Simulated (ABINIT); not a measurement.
## Ru: geometry relaxation (part 2 of 2)

Continued. System: Ru (P6₃/mmc, 2 atoms in the cell). Method: Kohn-Sham DFT of a periodic cell, PBEsol, JTH PAW PBE v2.0, no spin polarisation (ABINIT 10.8.3); cutoff 408.17 eV, 11×11×6 k-mesh, fermi-dirac of 0.05 eV. The structure derives from an entry of the Crystallography Open Database.

What the program printed, continued:
```
 Cartesian coordinates (xcart) [bohr]
  2.54221629559142E+00  1.46774926262306E+00  6.03170905072555E+00
 -4.82903045058472E-16  2.93549852524611E+00  2.01056968357518E+00
 Reduced coordinates (xred)
  6.66666666666666E-01  3.33333333333333E-01  7.50000000000000E-01
  3.33333333333333E-01  6.66666666666666E-01  2.50000000000000E-01
 Cartesian forces (fcart) [Ha/bohr]; max,rms= 2.80860E-22 1.62155E-22 (free atoms)
  1.58875853393582E-28 -3.05756722409826E-29 -2.80860015007657E-22
 -1.58875853393582E-28  3.05756722409826E-29  2.80860015007657E-22
 Gradient of E wrt nuclear positions in reduced coordinates (gred)
 -8.07793566946316E-28  5.38529044630877E-28  2.25875452601147E-21
  8.07793566946316E-28 -5.38529044630877E-28 -2.25875452601147E-21
 Scale of Primitive Cell (acell) [bohr]
  5.08443259118284E+00  5.08443259124804E+00  8.04227873430073E+00
 Real space primitive translations (rprimd) [bohr]
  5.08443259118284E+00  0.00000000000000E+00  0.00000000000000E+00
 -2.54221629559142E+00  4.40324778786917E+00  0.00000000000000E+00
  0.00000000000000E+00  0.00000000000000E+00  8.04227873430073E+00
 Unitary Cell Volume (ucvol) [Bohr^3]=  1.80050669481214E+02
 Angles (23,13,12)= [degrees]
  9.00000000000000E+01  9.00000000000000E+01  1.19999999999576E+02
 Lengths [Bohr]
  5.08443259118284E+00  5.08443259124804E+00  8.04227873430073E+00
 Stress tensor in cartesian coordinates (strten) [Ha/bohr^3]
 -1.36612333560826E-06  0.00000000000000E+00  0.00000000000000E+00
  0.00000000000000E+00 -1.36612550663551E-06  0.00000000000000E+00
  0.00000000000000E+00  0.00000000000000E+00 -6.08085077352660E-06
 Total energy (etotal) [Ha]= -1.91369616998312E+02

 Difference of energy with previous step (new-old):
           Absolute (Ha)=-3.05686E-04
           Relative     =-1.59736E-06

--- Iteration: ( 3/60) Internal Cycle: (1/1)
--------------------------------------------------------------------------------

---SELF-CONSISTENT-FIELD CONVERGENCE--------------------------------------------

--- !BeginCycle
iteration_state: {dtset: 1, itime: 3, icycle: 1, }
solver: {iscf: 17, nstep: 100, nline: 4, wfoptalg: 10, }
tolerances: {tolvrs: 1.00E-09, }
...

     iter   Etot(hartree)      deltaE(h)  residm     nres2
 ETOT  1  -191.36961794669    -1.914E+02 6.080E-06 3.635E-04
 ETOT  2  -191.36961723252     7.142E-07 7.717E-07 4.314E-05
 ETOT  3  -191.36961711761     1.149E-07 6.492E-08 1.098E-06
 ETOT  4  -191.36961712130    -3.692E-09 1.164E-08 1.245E-07
 ETOT  5  -191.36961712121     8.347E-11 4.360E-09 2.014E-09
 ETOT  6  -191.36961712124    -2.154E-11 8.777E-10 6.118E-10

 At SCF step    6       nres2   =  6.12E-10 < tolvrs=  1.00E-09 =>converged.

 Cartesian components of stress tensor (hartree/bohr^3)
  sigma(1 1)=  9.37174012E-07  sigma(3 2)=  0.00000000E+00
  sigma(2 2)=  9.37171842E-07  sigma(3 1)=  0.00000000E+00
  sigma(3 3)= -1.48483747E-06  sigma(2 1)=  0.00000000E+00

--- !ResultsGS
iteration_state: {dtset: 1, itime: 3, icycle: 1, }
comment   : Summary of ground state results
lattice_vectors:
- [  5.0846358,   0.0000000,   0.0000000, ]
- [ -2.5423179,   4.4034238,   0.0000000, ]
- [  0.0000000,   0.0000000,   8.0436916, ]
lattice_lengths: [   5.08464,    5.08464,    8.04369, ]
lattice_angles: [ 90.000,  90.000, 120.000, ] # degrees, (23, 13, 12)
lattice_volume:   1.8009670E+02
convergence: {deltae: -2.154E-11, res2:  6.118E-10, residm:  8.777E-10, diffor: null, }
etotal    :  -1.91369617E+02
entropy   :   0.00000000E+00
fermie    :   5.34401310E-01
cartesian_stress_tensor: # hartree/bohr^3
- [  9.37174012E-07,   0.00000000E+00,   0.00000000E+00, ]
- [  0.00000000E+00,   9.37171842E-07,   0.00000000E+00, ]
- [  0.00000000E+00,   0.00000000E+00,  -1.48483747E-06, ]
pressure_GPa:  -3.8199E-03
xred      :
- [  6.6667E-01,   3.3333E-01,   7.5000E-01, Ru]
- [  3.3333E-01,   6.6667E-01,   2.5000E-01, Ru]
cartesian_forces: # hartree/bohr
- [  0.00000000E+00,   0.00000000E+00,  -2.80810683E-22, ]
- [  0.00000000E+00,   0.00000000E+00,   2.80810683E-22, ]
force_length_stats: {min:   2.80810683E-22, max:   2.80810683E-22, mean:   2.80810683E-22, }
...

 Integrated electronic density in atomic spheres:
 ------------------------------------------------
 Atom  Sphere_radius  Integrated_density
    1        2.21047         13.73790624
    2        2.21047         13.73790624

---OUTPUT-----------------------------------------------------------------------

 Cartesian coordinates (xcart) [bohr]
  2.54231790021372E+00  1.46780792407909E+00  6.03276868279843E+00
 -6.30981663317965E-16  2.93561584815819E+00  2.01092289426614E+00
 Reduced coordinates (xred)
  6.66666666666666E-01  3.33333333333333E-01  7.50000000000000E-01
  3.33333333333333E-01  6.66666666666666E-01  2.50000000000000E-01
 Cartesian forces (fcart) [Ha/bohr]; max,rms= 2.80811E-22 1.62126E-22 (free atoms)
  0.00000000000000E+00  0.00000000000000E+00 -2.80810683051545E-22
  0.00000000000000E+00  0.00000000000000E+00  2.80810683051545E-22
 Gradient of E wrt nuclear positions in reduced coordinates (gred)
  0.00000000000000E+00  0.00000000000000E+00  2.25875452601147E-21
 -0.00000000000000E+00 -0.00000000000000E+00 -2.25875452601147E-21
 Scale of Primitive Cell (acell) [bohr]
  5.08463580042745E+00  5.08463580049265E+00  8.04369157706458E+00
 Real space primitive translations (rprimd) [bohr]
  5.08463580042745E+00  0.00000000000000E+00  0.00000000000000E+00
 -2.54231790021372E+00  4.40342377223728E+00  0.00000000000000E+00
  0.00000000000000E+00  0.00000000000000E+00  8.04369157706458E+00
 Unitary Cell Volume (ucvol) [Bohr^3]=  1.80096695195327E+02
 Angles (23,13,12)= [degrees]
  9.00000000000000E+01  9.00000000000000E+01  1.19999999999576E+02
 Lengths [Bohr]
  5.08463580042745E+00  5.08463580049265E+00  8.04369157706458E+00
 Stress tensor in cartesian coordinates (strten) [Ha/bohr^3]
  9.37174012172193E-07  0.00000000000000E+00  0.00000000000000E+00
  0.00000000000000E+00  9.37171842185780E-07  0.00000000000000E+00
  0.00000000000000E+00  0.00000000000000E+00 -1.48483746792438E-06
 Total energy (etotal) [Ha]= -1.91369617121236E+02

 Difference of energy with previous step (new-old):
           Absolute (Ha)=-1.22924E-07
           Relative     =-6.42340E-10

 At Broyd/MD step   3, gradients are converged :
  max grad (force/stress) = 1.4848E-04 < tolmxf= 5.0000E-04 ha/bohr (free atoms)

================================================================================

 ----iterations are completed or convergence reached----

 Mean square residual over all n,k,spin=   22.878E-13; max=  87.772E-11
 reduced coordinates (array xred) for    2 atoms
       0.666666666667      0.333333333333      0.750000000000
       0.333333333333      0.666666666667      0.250000000000
 rms dE/dt=  1.3041E-21; max dE/dt=  2.2588E-21; dE/dt below (all hartree)
    1       0.000000000000      0.000000000000      0.000000000000
    2       0.000000000000      0.000000000000     -0.000000000000

 cartesian coordinates (angstrom) at end:
    1      1.34533669475118     0.77673050287855     3.19240370342048
    2     -0.00000000000000     1.55346100575711     1.06413456780683

 cartesian forces (hartree/bohr) at end:
    1      0.00000000000000     0.00000000000000    -0.00000000000000
    2      0.00000000000000     0.00000000000000     0.00000000000000
 frms,max,avg= 1.6212612E-22 2.8081068E-22   0.000E+00  0.000E+00  0.000E+00 h/b

 cartesian forces (eV/Angstrom) at end:
    1      0.00000000000000     0.00000000000000    -0.00000000000000
    2      0.00000000000000     0.00000000000000     0.00000000000000
 frms,max,avg= 8.3368605E-21 1.4439866E-20   0.000E+00  0.000E+00  0.000E+00 e/A
 length scales=  5.084635800427  5.084635800493  8.043691577065 bohr
              =  2.690673389502  2.690673389537  4.256538271227 angstroms
 Fermi (or HOMO) energy (hartree) =   0.53440   Average Vxc (hartree)=  -0.49429
 Eigenvalues (hartree) for nkpt=  64  k points:
 kpt#   1, nband= 20, wtk=  0.00138, kpt=  0.0000  0.0000  0.0000 (reduced coord)
  -2.14959   -2.14145   -1.06734   -1.03076   -1.03076   -1.02410   -1.02410   -1.02247
   0.23639    0.30194    0.43841    0.43841    0.44522    0.46445    0.46445    0.48434
   0.48434    0.58172    0.58172    0.58568
      occupation numbers for kpt#   1
   2.00000    2.00000    2.00000    2.00000    2.00000    2.00000    2.00000    2.00000
   2.00000    2.00000    2.00000    2.00000    2.00000    2.00000    2.00000    2.00000
   2.00000    0.00000    0.00000    0.00000
 prteigrs : prtvol=0 or 1, do not print more k-points.

 Fermi (or HOMO) energy (eV) =  14.54180   Average Vxc (eV)= -13.45022
 Eigenvalues (   eV  ) for nkpt=  64  k points:
 kpt#   1, nband= 20, wtk=  0.00138, kpt=  0.0000  0.0000  0.0000 (reduced coord)
 -58.49329  -58.27186  -29.04373  -28.04839  -28.04839  -27.86715  -27.86715  -27.82289
   6.43247    8.21608   11.92981   11.92981   12.11517   12.63831   12.63831   13.17951
  13.17951   15.82936   15.82936   15.93720
 prteigrs : prtvol=0 or 1, do not print more k-points.

--- !EnergyTerms
iteration_state     : {dtset: 1, itime: 3, icycle: 1, }
comment             : Components of total free energy in Hartree
kinetic             :  2.30265732842799E+01
hartree             :  2.70412637917595E+01
xc                  : -7.79037340402436E+00
Ewald energy        : -1.64932050779928E+02
psp_core            :  1.14281906085811E+01
local_psp           : -9.31912526000256E+01
PAW spherical_terms :  1.30486293750101E+01
internal            : -1.91369019724347E+02
'-kT*entropy'       : -6.04135672263710E-04
total_energy        : -1.91369623860020E+02
total_energy_eV     : -5.20743275060309E+03
...

--- !EnergyTermsDC
iteration_state     : {dtset: 1, itime: 3, icycle: 1, }
comment             : '"Double-counting" decomposition of free energy'
band_energy         : -1.44208847236333E+01
Ewald energy        : -1.64932050779928E+02
psp_core            :  1.14281906085811E+01
xc_dc               : -2.46412887261875E+01
PAW spherical_terms :  1.19702063560347E+00
internal            : -1.91369012985564E+02
'-kT*entropy'       : -6.04135672263710E-04
total_energy_dc     : -1.91369617121236E+02
total_energy_dc_eV  : -5.20743256723146E+03
...

--- !EnergyTermsWithPAWCore
iteration_state     : {dtset: 1, itime: 3, icycle: 1, }
comment             : 'Components of total free energy, including PAW core contributions'
Total energy        : -9.05762276250973E+03
Total energy DC     : -9.05762275577095E+03
Total energy (eV)   : -2.46470471461042E+05
Total energy DC (eV): -2.46470471277670E+05
...

 Cartesian components of stress tensor (hartree/bohr^3)
  sigma(1 1)=  9.37174012E-07  sigma(3 2)=  0.00000000E+00
  sigma(2 2)=  9.37171842E-07  sigma(3 1)=  0.00000000E+00
  sigma(3 3)= -1.48483747E-06  sigma(2 1)=  0.00000000E+00

-Cartesian components of stress tensor (GPa)         [Pressure= -3.8199E-03 GPa]
- sigma(1 1)=  2.75726114E-02  sigma(3 2)=  0.00000000E+00
- sigma(2 2)=  2.75725475E-02  sigma(3 1)=  0.00000000E+00
- sigma(3 3)= -4.36854265E-02  sigma(2 1)=  0.00000000E+00

== END DATASET(S) ==============================================================
================================================================================

 -outvars: echo values of variables after computation  --------
            acell      5.0846358004E+00  5.0846358005E+00  8.0436915771E+00 Bohr
           etotal     -1.9136961712E+02
            fcart      0.0000000000E+00  0.0000000000E+00 -2.8081068305E-22
                       0.0000000000E+00  0.0000000000E+00  2.8081068305E-22
            rprim      1.0000000000E+00  0.0000000000E+00  0.0000000000E+00
                      -4.9999999999E-01  8.6602540379E-01  0.0000000000E+00
                       0.0000000000E+00  0.0000000000E+00  1.0000000000E+00
           strten      9.3717401217E-07  9.3717184219E-07 -1.4848374679E-06
                       0.0000000000E+00  0.0000000000E+00  0.0000000000E+00
           xangst      1.3453366948E+00  7.7673050288E-01  3.1924037034E+00
                      -3.3390111650E-16  1.5534610058E+00  1.0641345678E+00
             xred      6.6666666667E-01  3.3333333333E-01  7.5000000000E-01
                       3.3333333333E-01  6.6666666667E-01  2.5000000000E-01
 Calculation completed.
```

Trajectory as extended XYZ (Å, eV, eV/Å), 3 frames, from step=0 to step=2:
```
2
Lattice="2.7058 0.0000 0.0000 -1.3529 2.3433 0.0000 0.0000 0.0000 4.2819" Properties=species:S:1:pos:R:3:forces:R:3 step=0 energy=-5207.42425
Ru    1.3529    0.7811    3.2114    0.0000   0.0000   0.0000
Ru    0.0000    1.5622    1.0705    0.0000   0.0000   0.0000
2
Lattice="2.6906 0.0000 0.0000 -1.3453 2.3301 0.0000 0.0000 0.0000 4.2558" Properties=species:S:1:pos:R:3:forces:R:3 step=1 energy=-5207.43256
Ru    1.3453    0.7767    3.1918    0.0000   0.0000   0.0000
Ru    0.0000    1.5534    1.0639    0.0000   0.0000   0.0000
2
Lattice="2.6907 0.0000 0.0000 -1.3453 2.3302 0.0000 0.0000 0.0000 4.2565" Properties=species:S:1:pos:R:3:forces:R:3 step=2 energy=-5207.43257
Ru    1.3453    0.7767    3.1924    0.0000   0.0000   0.0000
Ru    0.0000    1.5535    1.0641    0.0000   0.0000   0.0000
```

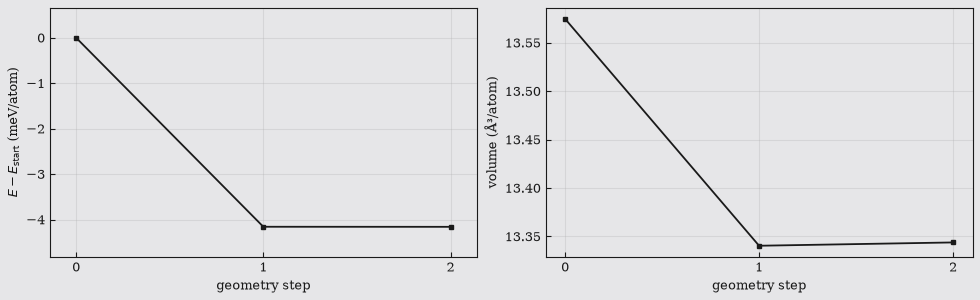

Progress of the relaxation, step by step (steps are counted from 0).

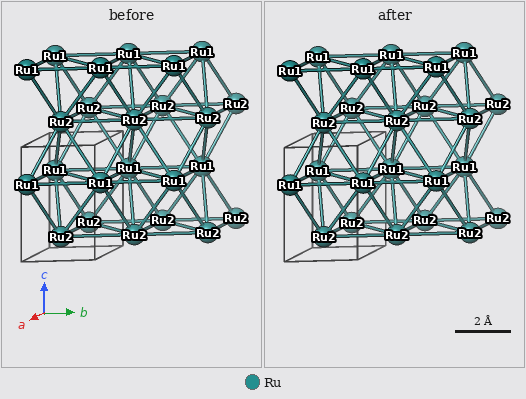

Before (left) and after (right) the relaxation, at one scale (ball-and-stick view of the cell of the calculation, repeated 2 × 3 × 2, seen slightly off an axis). The atoms keep their places relative to the cell (all moves are under 0.005 Å). The drawn cell changes as follows: a = b 2.706 → 2.691 Å (−0.6 %), c 4.282 → 4.257 Å (−0.6 %); the volume changes by −1.7 %. Among the contacts that change: Ru1–Ru2 2.650 → 2.635 Å, Ru1–Ru1 2.706 → 2.691 Å. The space group stays P6_3/mmc (No. 194). Over 2 geometry steps the energy falls by 4.2 meV per atom. All forces vanish by symmetry, so only the cell relaxes. (Atoms are counted from 1 in the order of the input.)

The run was set up as follows.

The input:
```
pp_dirpath "./"
pseudos "Ru.GGA_PBE-JTH.xml"

acell 3*1.0 Angstrom
rprim
     2.7058000000     0.0000000000     0.0000000000
    -1.3529000000     2.3432915376     0.0000000000
     0.0000000000     0.0000000000     4.2819000000
ntypat 1
znucl 44
natom 2
typat 1 1
xred
     0.6666666667     0.3333333333     0.7500000000
     0.3333333333     0.6666666667     0.2500000000
chkprim 0
chksymtnons 0
tolsym 1.0e-6

ecut 15.0
pawecutdg 30.0
pawxcdev 0

kptopt 1
ngkpt 11 11 6
nshiftk 1
shiftk 0.0 0.0 0.0

ixc -116133

nband 20
occopt 3
tsmear 0.00183747

nstep 100
tolvrs 1.0e-9

iomode 3
prtwf 0
prtden 0
prteig 0
prtebands 0
enunit 2

ionmov 22
ntime 60
tolmxf 0.0005
optcell 2
dilatmx 1.08
ecutsm 0.5
```

Launch command:
```bash
abinit run.abi > log 2>&1
```

Summary:

```json
{"quantity": "outcome", "value": "converged"}
{"quantity": "space group (tolerance 0.01 Å)", "value": "P6₃/mmc (194)"}
{"quantity": "electrons treated", "value": "32"}
{"quantity": "free energy", "value": "−5207.4326 eV"}
{"quantity": "Fermi energy", "value": "14.542 eV"}
{"quantity": "gap on the k-point mesh", "value": "none (metallic)"}
{"quantity": "pressure", "value": "0.00 GPa"}
{"quantity": "final volume", "value": "26.69 Å³"}
{"quantity": "largest force (length of the vector) at the end", "value": "under 0.001 eV/Å"}
{"quantity": "final cell", "value": "a = 2.691 Å, b = 2.691 Å, c = 4.257 Å, α = 90.00°, β = 90.00°, γ = 120.00°"}
{"quantity": "hardware", "value": "1 thread of Intel Xeon (Sapphire Rapids), 32 GiB of memory available, shared host"}
```
